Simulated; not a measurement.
Single-point calculation, with input and output: TaN

TaN (4 atoms in the cell), computed with DFT PBEsol, scalar-relativistic, plane waves, PAW, PAW set soft_1, no spin polarisation.

The structure derives from an entry of the Crystallography Open Database. Figures and captions count atoms from 1; the log counts them from 0 in places.

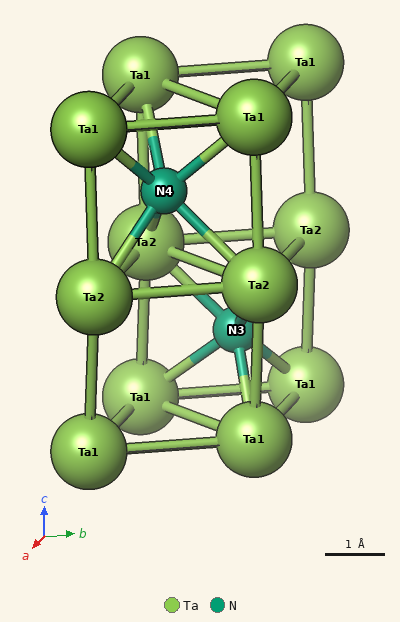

Figure 1. The structure as given in the input (ball-and-stick view of the cell of the calculation, seen slightly off an axis; atoms are numbered from 1 in the order of the input). An atom can appear more than once, as a periodic image.

## The input
```yaml
crystal:
  lattice:
    - [2.8891806446, 0.0, 0.0]
    - [-1.4445903223, 2.5021038344, 0.0]
    - [0.0, 0.0, 5.8600190937]
  atoms:
    - { symbol: Ta, position: [-0.0680729572, -0.0378481495, 0.0] }
    - { symbol: Ta, position: [0.0680729572, 0.0378481495, 0.5] }
    - { symbol: "N", position: [0.3333333333, 0.6666666667, 0.25] }
    - { symbol: "N", position: [0.6666666667, 0.3333333333, 0.75] }
basis:
  ecutwfc: 520.0
kpoints:
  mp_grid: { grid: [15, 15, 8] }
hamiltonian:
  xc: pbesol
  pseudopotentials: { kind: paw, paw: { folder: soft_1 } }
scf:
  occupations: { method: gaussian, width: 0.15 }
output:
  forces: true
  stress: true
  eigenvalues: true
  write_density: true
  write_potential: true
  elf: true
  volumetric_format: npy
```

Launched with:
```bash
dft run input.yaml --threads 2 --pin off --max-ram 4096MiB --backend cpu --events-out ev --progress --plain --runs-dir out
```

## The program's output
```
Warning: [file] the record states the generating functional pbe (its physics header spells it `PBE`), which answers neither for hamiltonian.xc's functional nor for the pbesol family's — results may be inconsistent (PPs are generated against a specific XC)
Warning: [file] the record states the generating functional pbe (its physics header spells it `PBE`), which answers neither for hamiltonian.xc's functional nor for the pbesol family's — results may be inconsistent (PPs are generated against a specific XC)
Engine: dft, aarch64-unknown-linux-gnu
Pseudopotentials: kind: paw
Pseudopotential: Ta, paw, valence charge 13, recommended cutoff 420 eV (normal), [file]
Pseudopotential: N, paw, valence charge 5, recommended cutoff 420 eV (normal), [file]
Functional definition: PBEsol
  exchange = pbesol_x
  correlation = pbesol_c
Crystal: 4 atoms, lattice volume = 42.362 Å³
Basis set: ecut = 520 eV, 1125 PW (Γ), exchange–correlation on 48×48×90 points (8 copies of the dense FFT grid, shifted against one another)
Bands: 22, of which v1, the nominal top of the filled ones, is band 18 counted from 1 (17 counted from 0)
Symmetry: 2 space group operations
Space group: P21 (ITA 4), of the structure as read, at distance tolerance 3.5e-5 Å
k-points: 565 of 1800 (time reversal used)
Non-local potential: Ta, projectors of the file, l = 0: 3, l = 1: 2, l = 2: 2, l = 3: 1
Non-local potential: N, projectors of the file, l = 0: 2, l = 1: 2, l = 2: 1
PAW form: soft (Blöchl's): semilocal exchange-correlation on the pseudo side does not see the compensation charge
PAW frozen core: Ta, regenerated for the run's functional, and the local potential with it (the file was generated under x = pbe(κ = 0.804, μ = 0.2195149727645171), c = pbe(β = 0.06672455060314922))
PAW frozen core: N, regenerated for the run's functional, and the local potential with it (the file was generated under x = pbe(κ = 0.804, μ = 0.2195149727645171), c = pbe(β = 0.06672455060314922))
PAW one-centre angular grid: Ta, 590 points (default); XC on 64 Gauss nodes
PAW one-centre angular grid: N, 110 points (default); XC on 64 Gauss nodes
Initial density: superposition of atomic densities (chi_scale 0.1, normalization cell, long waves kept (reshape's long-wave potential 0.00 eV rms))
Initial wavefunctions: pseudopotential atomic-orbital guess
Functional: x = pbesol(κ = 0.804, μ = 0.12345679012345678), c = pbesol(β = 0.046)
SCF iter   1: F=—  HF=-20375.936108 eV  |F-HF|=—  |Δ(HF+E_count)|=         —  Δρ=4.36e-2  dr2=4.95e-1  ethr=3.10e-3  ⟨swp⟩=4.9  Hψ=52691  notcnv=0
preconditioner: auto → Kerker (q_TF=auto, 2.655 Å⁻¹)  [metal: Δε(μ)=0.005 eV  Ē_g=9.628 eV  σ=0.150 eV  W_gap=0.02  n_scr=10 (ndim 8)  ℏωp=25.5 eV  f_vac=0.000  D(μ)=1.31/eV (n_scr^D=4)]
SCF iter   2: F=—  HF=-20375.896935 eV  |F-HF|=—  |Δ(HF+E_count)|=   3.92e-2  Δρ=2.66e-2  dr2=1.52e-1  ethr=1.37e-3  ⟨swp⟩=1.0  Hψ=16952  notcnv=0
SCF iter   3: F=—  HF=-20375.882759 eV  |F-HF|=—  |Δ(HF+E_count)|=   1.42e-2  Δρ=7.50e-3  dr2=2.50e-2  ethr=4.21e-4  ⟨swp⟩=1.2  Hψ=13673  notcnv=0
SCF iter   4: F=—  HF=-20375.877555 eV  |F-HF|=—  |Δ(HF+E_count)|=   5.20e-3  Δρ=1.72e-3  dr2=1.31e-3  ethr=6.96e-5  ⟨swp⟩=2.0  Hψ=17826  notcnv=0
SCF iter   5: F=—  HF=-20375.877342 eV  |F-HF|=—  |Δ(HF+E_count)|=   2.13e-4  Δρ=2.60e-4  dr2=2.26e-5  ethr=3.63e-6  ⟨swp⟩=2.5  Hψ=17805  notcnv=0
SCF iter   6: F=—  HF=-20375.877343 eV  |F-HF|=—  |Δ(HF+E_count)|=   3.29e-7  Δρ=5.41e-5  dr2=1.41e-6  ethr=6.27e-8  ⟨swp⟩=2.0  Hψ=17412  notcnv=0
SCF iter   7: F=-20375.877343 eV  HF=-20375.877343 eV  |F-HF|=1.38e-8  |Δ(HF+E_count)|=   1.89e-7  Δρ=8.01e-6  dr2=2.60e-8  ethr=2.78e-10  ⟨swp⟩=7.3  Hψ=86611  notcnv=0
SCF 1 converged in 7 iterations: F = -20375.877343 eV  dr2 = 2.60e-8
  greatest PAW one-centre occupation: 0.999 electrons in one spin orbital (limit 2), on the Ta atom at site 1 (counted from 0), in its partial waves of l = 0
SCF converged after 7 iterations
Free energy (F): -20375.877343 eV
Harris-Foulkes:  -20375.877343 eV  (|F-HF|=1.38e-8)
Internal energy: -20375.862610 eV  (E = F + TS)
E sigma→0 (E₀):  -20375.869976 eV
Entropy (-TS):   -0.014733 eV (-3.683 meV/atom)
Fermi energy:    20.398254 eV
--- Per-component energies (eV) ---
  E_band       = -96.351970
  E_kinetic    = 1050.722959
  E_local      = -1158.316684  (includes V_loc(G=0)·N_el)
  E_nonlocal   = 53.356067
  E_hartree    = 414.946605
  E_xc         = -758.837223
  E_vxc        = -621.433347  (∫ρ·V_xc dr)
  E_paw        = -16609.325894  (= ΣΔE_a)
  E_vpaw       = -250.573521  (= ΣTr[D̂ρ^β])
  E_aug_tail   = 0.000010  (compensation charges beyond the density's cutoff)
  E_ewald      = -3368.892072
  E_core_change = 0.483623  (= ΣΔE_core)
  E_smearing   = -0.014733  (= −TS)
  E_closure    = -0.000000  (closes the sum)
  Σ components = -20375.877343   (vs F -20375.877343, Δ=0.00e0)
--- Forces (eV/Å), atoms counted from 1 ---
  atom   1  Ta     1.96330052     1.30944548    -0.04953705
  atom   2  Ta    -1.96330052    -1.30944548    -0.04953705
  atom   3  N     -0.16686301    -0.06960229     0.04953800
  atom   4  N      0.16686301     0.06960229     0.04953800
  max |Σ_I F_I| component: 1.89e-6 eV/Å
--- Stress (GPa, compression-positive) ---
        3.861847       1.124110       0.000000
        1.124110       2.940584       0.000000
        0.000000       0.000000       7.328109
  P = ⅓ Tr σ = 4.7102 GPa (47.102 kbar)
--- Band table (eV; the first three rows and the last of 565) ---
  k-point 0: bands = ["-47.9284", "-47.8888", "-15.1113", "-14.3007", "-13.9876", "-13.9785", "-13.9381", "-13.9173", "2.6687", "5.2365", "10.9549", "15.4232", "15.5015", "16.0298", "16.9086", "17.9992", "18.0753", "20.0415", "20.1516", "20.9786", "21.1304", "22.6884"]
  k-point 1: bands = ["-47.9269", "-47.8903", "-15.0825", "-14.3341", "-13.9857", "-13.9762", "-13.9398", "-13.9197", "2.7497", "5.1050", "11.1275", "15.3390", "15.5591", "15.7155", "17.3353", "17.7709", "17.8477", "20.2808", "20.3885", "21.0252", "21.1617", "22.3707"]
  k-point 2: bands = ["-47.9227", "-47.8946", "-14.9998", "-14.4277", "-13.9801", "-13.9696", "-13.9447", "-13.9264", "2.9840", "4.7579", "11.5984", "14.7058", "15.7290", "15.7419", "17.2947", "17.3694", "18.0515", "20.7569", "20.8599", "21.1507", "21.2503", "21.6257"]
  k-point 564: bands = ["-47.8167", "-47.8167", "-15.0774", "-15.0774", "-14.4712", "-14.4712", "-14.2352", "-14.2352", "4.8801", "4.8801", "12.7059", "12.7059", "14.3304", "14.3304", "15.8285", "15.8285", "18.4274", "18.4274", "23.5770", "23.5770", "25.0920", "25.0920"]
```

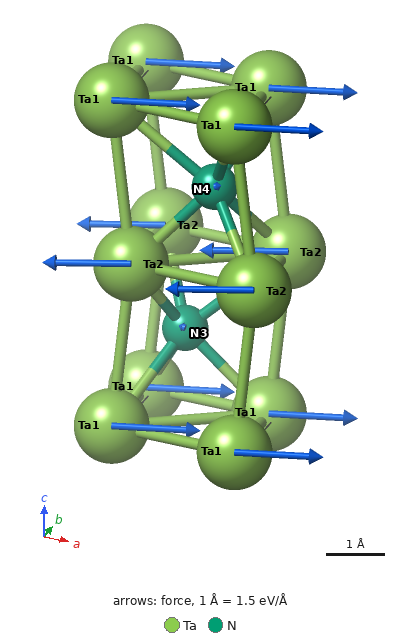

Figure 2. Forces on the atoms as blue arrows (ball-and-stick view of the cell of the calculation, seen slightly off an axis; atoms are numbered from 1 in the order of the input). The largest act on Ta1, Ta2 (2.36 eV/Å). The geometry is not a stationary point of this energy.

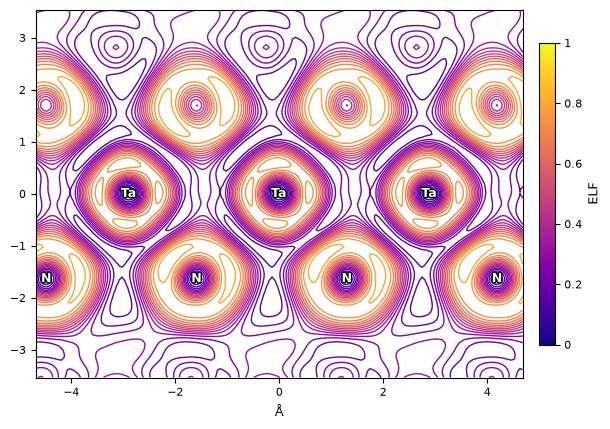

Figure 3. Electron localisation function on the (011) plane of the conventional cell. Ta–N (2.10 Å): the ELF is about 0.20 at the midpoint; a polar contact without a shared pair, in a metal. Ta–Ta (2.89 Å): the ELF is about 0.25 at the midpoint (no localised pair between them). Ta–N (2.28 Å): the ELF is about 0.15 at the midpoint; no shared pair; the contact is polar. The strong features right at Ta lie inside the PAW spheres (semicore, d or f shells) and say nothing about bonding. The plotted fields are those of the smooth pseudo-waves, so they aren't physical inside the PAW spheres.

## Results in brief

- outcome: converged
- space group (tolerance 0.01 Å): P2₁ (4)
- electrons treated: 36
- free energy: −20375.8773 eV
- Fermi energy: 20.398 eV
- gap on the k-point mesh: none (metallic)
- pressure: 4.71 GPa
- largest force (length of the vector): 2.360 eV/Å
- hardware: 2 threads of Arm Neoverse N1, 98 GiB of memory available, shared host
- wall time: 74 s (CPU time 2.5 min)
- peak memory: 0.85 GiB

## Remarks

Warnings of the run: the PAW datasets were made with another functional. Spin–orbit coupling is left out, which matters for Ta.
